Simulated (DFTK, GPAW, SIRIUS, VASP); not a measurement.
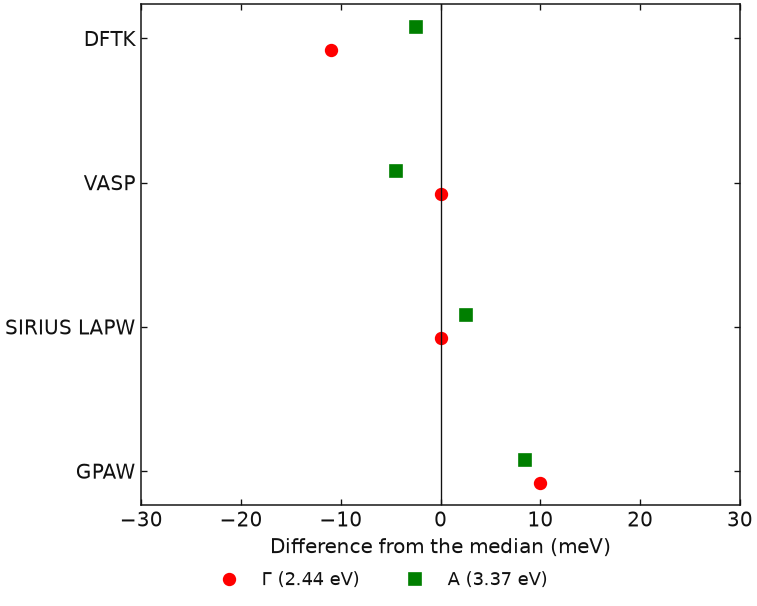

Lowest conduction level at each named k point, counted from the valence-band top at Γ, for wurtzite MgTe, space group P6_3mc, 4 atoms in the cell; a = 4.520 Å, c = 7.330 Å (hexagonal axes). Four programs ran PBEsol (no spin polarisation, no spin-orbit coupling) on the same cell and 7×7×4 k mesh. The plot shows each result less the median of the plane-wave and all-electron runs, which the legend gives.

**How well do the programs agree?**

The plane-wave and all-electron programs (GPAW, VASP, DFTK and SIRIUS LAPW) agree within 21 meV at these points; their potentials differ as well, also in the shells treated as valence.

| program | kind | valence electrons | Γ (eV) | A (eV) |
| --- | --- | --- | --- | --- |
| GPAW | plane waves | 32 | 2.445 | 3.382 |
| SIRIUS LAPW | all-electron | – | 2.435 | 3.376 |
| VASP | plane waves | 16 | 2.435 | 3.369 |
| DFTK | plane waves | 52 | 2.424 | 3.371 |

Settings. PAW data sets generated in the run's folder for this functional, 800 eV cutoff, Fermi-Dirac smearing of 0.05 eV (GPAW). all-electron FP-LAPW, Fermi-Dirac smearing of 0.05 eV (SIRIUS 7.12.0). VASP PAW PBE potentials, release 64 (Te, Mg), 520 eV cutoff, Gaussian smearing of 0.02 eV (VASP). dojo.nc.sr.pbesol.v0_4_1.standard.upf (PBEsol), 1143 eV cutoff, Fermi-Dirac smearing of 0.05 eV (DFTK).

Spin-orbit coupling is left out, which matters for Te. LDA, GGA and most meta-GGA functionals understate gaps. VASP: the PAW data sets were made with another functional.

Wall times with 4 atoms in the input: PBEsol band structure in GPAW, 4.1 min on one thread. The times give a sense of scale. The hosts were shared, so the times are rough.
